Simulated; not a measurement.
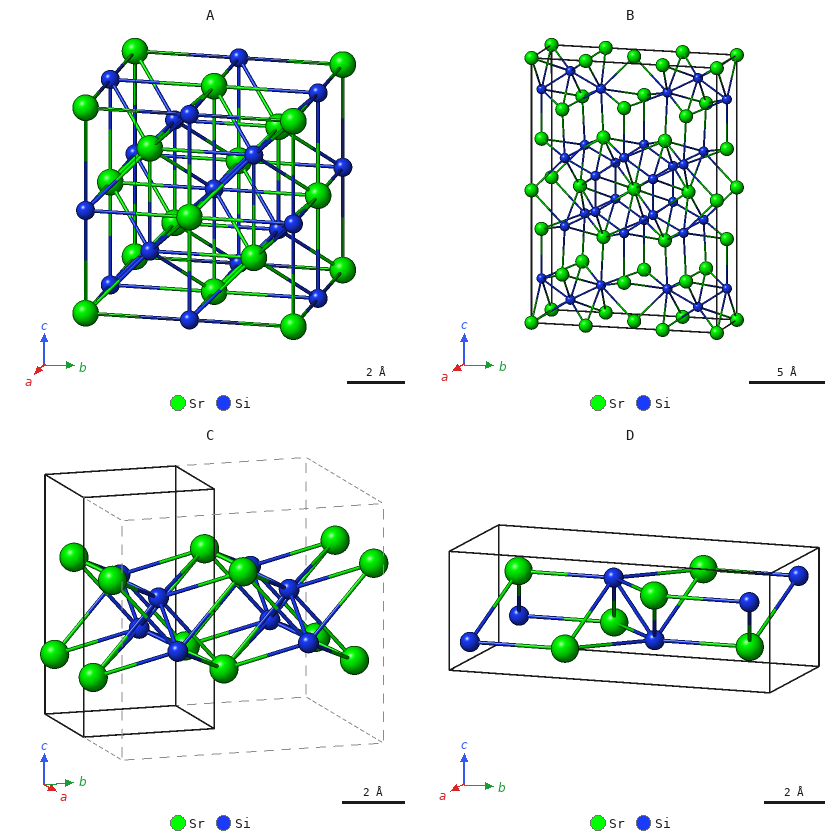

Four structures of SrSi, each relaxed to rest (conventional cells in solid outline, small ones repeated, each panel with its own scale). Method: DFT PBE, scalar-relativistic, plane waves, PAW, without spin polarisation.

Give the type and space group of each panel.

A: 16 atoms a cell on a face-centred cubic lattice, Fd-3m; B: 40 atoms a cell on a body-centred orthorhombic lattice, Immm; C: 4 atoms a cell on a primitive orthorhombic lattice, Pmma; D: 8 atoms a cell on a base-centred orthorhombic lattice, Cmcm.

Rank them by energy, lowest first.

D, then B (+48 meV/atom), C (+166 meV/atom) and A (+777 meV/atom), energies at zero smearing.

Collect the results in a table.

| panel | structure | E − E(lowest) (meV/atom) | volume (Å³/atom) | gap (eV) |
| --- | --- | --- | --- | --- |
| D | Cmcm | 0 | 27.7 | metal |
| B | Immm | 48 | 28.1 | metal |
| C | Pmma | 166 | 34.9 | metal |
| A | Fd-3m | 777 | 27.1 | metal |

Some of these may be structure types tried for this composition rather than known phases, and the most stable form need not be among them. Gaps are taken on the k-mesh, the band path or extra points of each run.

Timing: 4 timed runs behind this (PBE cell relaxation; inputs of 4 to 20 atoms) needed 23 s to 14 min of wall time each, on 1 to 4 threads of Arm Neoverse N1 or Arm Neoverse V2. The hosts were shared, so the times are rough. The program was a development build.
